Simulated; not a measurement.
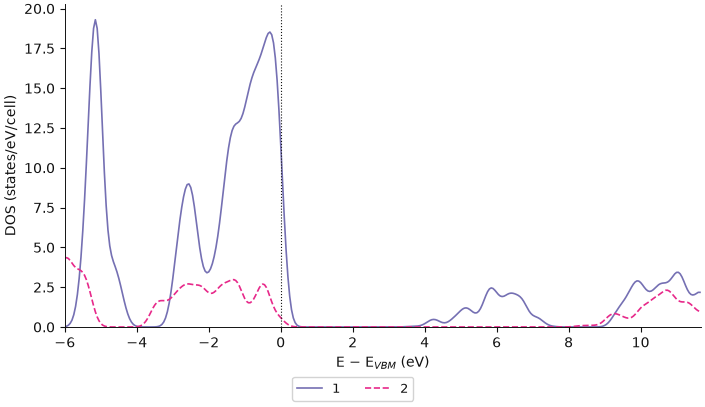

Densities of states of two runs on CdSnF6, space group R-3, 8 atoms in the cell, each from its own valence-band top, built from the levels of each run's k mesh with Gaussians 0.4 eV wide, which blur the band edges.

Input of the base run:

```
crystal:
  lattice:
    - [5.380495, 0.0, 0.0]
    - [-2.690248, 4.659649, 0.0]
    - [0.0, -3.106429, 4.832757]
  atoms:
    - { symbol: F, position: [0.421, 0.23, 0.249] }
    - { symbol: F, position: [0.019, 0.44, 0.249] }
    - { symbol: F, position: [0.809, 0.828, 0.249] }
    - { symbol: F, position: [0.579, 0.77, 0.751] }
    - { symbol: F, position: [0.981, 0.56, 0.751] }
    - { symbol: F, position: [0.191, 0.172, 0.751] }
    - { symbol: Cd, position: [0.5, 0.0, 0.5] }
    - { symbol: Sn, position: [0.0, 0.0, 0.0] }
  symmetry: { tolerance: 0.0003 }
kpoints:
  mp_grid: { grid: [5, 5, 5], shift: [0, 0, 0] }
magnetization:
  spin_polarized: false
scf:
  occupations: { method: fermi_dirac, width: 0.0833 }
hamiltonian:
  pseudopotentials: { kind: paw }
  xc: r2scan
basis:
  ecutwfc: 500
output:
  forces: true
  stress: true
  eigenvalues: true
```

Launched with:
```bash
dft run input.yaml --threads 1 --pin off --max-ram 2560MiB --backend cpu --events-out ev --progress --plain --runs-dir out
```

The second run changes crystal.lattice from [[5.380495, 0.0, 0.0], [-2.690248, 4.659649, 0.0], [0.0, -3.106429, 4.832757]] to [[3.7663465, 0.0, 0.0], [-1.8831736, 3.2617543, 0.0], [0.0, -2.1745003, 3.3829299]] and scf.max_iter from the default to 80.

Which curve is the changed run?

Answer. Curve 2. The base run has a gap of 3.68 eV on its mesh; the changed run has a gap of 8.34 eV on its mesh. The changed input is faulty (a lattice far too small), so its curve is no property of the material.

On the base run: The atoms aren't at rest in this cell (largest force 1.5 eV/Å), so the relaxed material can differ.

Timing: of two timed runs behind this (inputs of 8 atoms), the shorter took 10 s of wall time and the longer 19 s, on one thread of Arm Neoverse V1. The hosts were shared with other jobs. The program was a development build.
